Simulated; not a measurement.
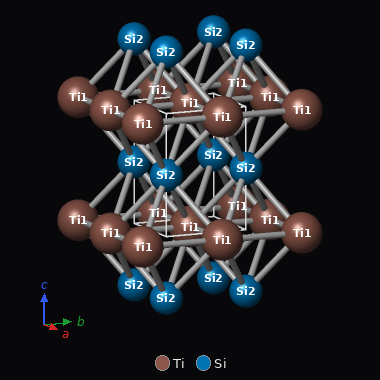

The system is TiSi (Cmmm, No. 65; 2 atoms in the cell); the picture shows the reference structure. The cell is strained homogeneously, by one strain along x and y and another along z, with fractional coordinates fixed (x along [1 0 0], z along [0 0 1] of the conventional cell). The first coordinate is: strain along x and y; the second: strain along z. The scan uses a 5 × 5 grid. All energies are given in meV/atom relative to the lowest grid point. The reference cell is the one listed in the database, not relaxed at this level. Level of theory: DFT PBE, scalar-relativistic, plane waves, PAW. Settings: cutoff 420 eV, k-mesh 18×18×12 in the order of the run's cell vectors, gaussian smearing 0.15 eV, no spin polarisation.

Its coordinates:

```xyz
2
Lattice="1.8162 -2.1176 0.0000 1.8162 2.1176 0.0000 0.0000 0.0000 3.8039" Properties=species:S:1:pos:R:3 pbc="T T T"
Ti    1.8162    0.0000    0.0000
Si    0.0000    0.0000    1.9020
```

Range: strain along x and y from −3.0 to 3.0 %; strain along z from −3.0 to 3.0 %.

Q: Predict the map.

A: The lowest grid point is at strain along x and y = 0.0 %, strain along z = 0.0 %. It is the only kind of minimum in the scanned range. The highest grid point, strain along x and y = −3.0 %, strain along z = −3.0 %, lies 55.8 meV/atom above the lowest. Round the minimum the valley is strongly tilted: raising strain along x and y shifts the best value of strain along z downwards (coupling k₁₂/√(k₁₁k₂₂) about 0.6).

| strain along z ↓, strain along x and y → | −3.0 | −1.5 | 0.0 | 1.5 | 3.0 |
| --- | --- | --- | --- | --- | --- |
| 3.0 | 15.1 | 5.9 | 8.8 | 22.3 | 45.3 |
| 1.5 | 16.7 | 3.1 | 2.0 | 11.7 | 31.2 |
| 0.0 | 23.7 | 5.5 | 0.0 | 5.7 | 21.3 |
| −1.5 | 36.6 | 13.4 | 3.3 | 4.5 | 15.9 |
| −3.0 | 55.8 | 27.3 | 12.0 | 8.4 | 15.3 |

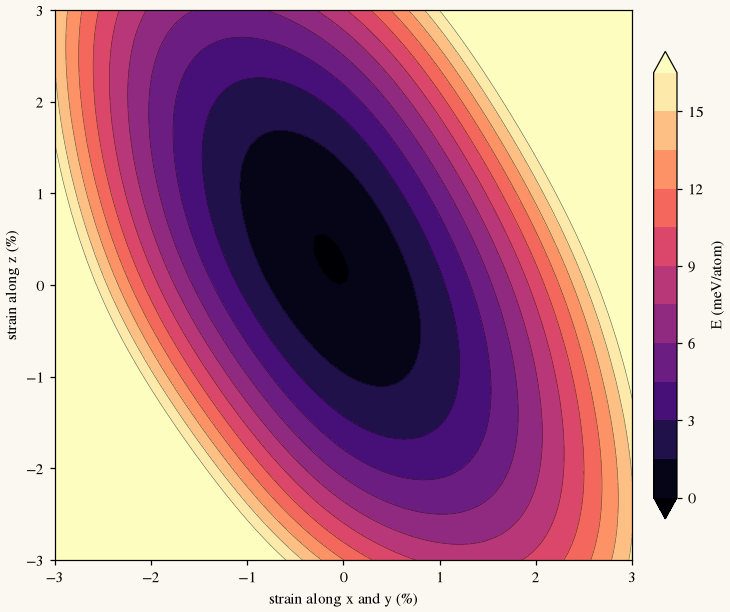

Drawn: filled contours, one colour for all values above the top of the scale. Between grid points the surface is interpolated.
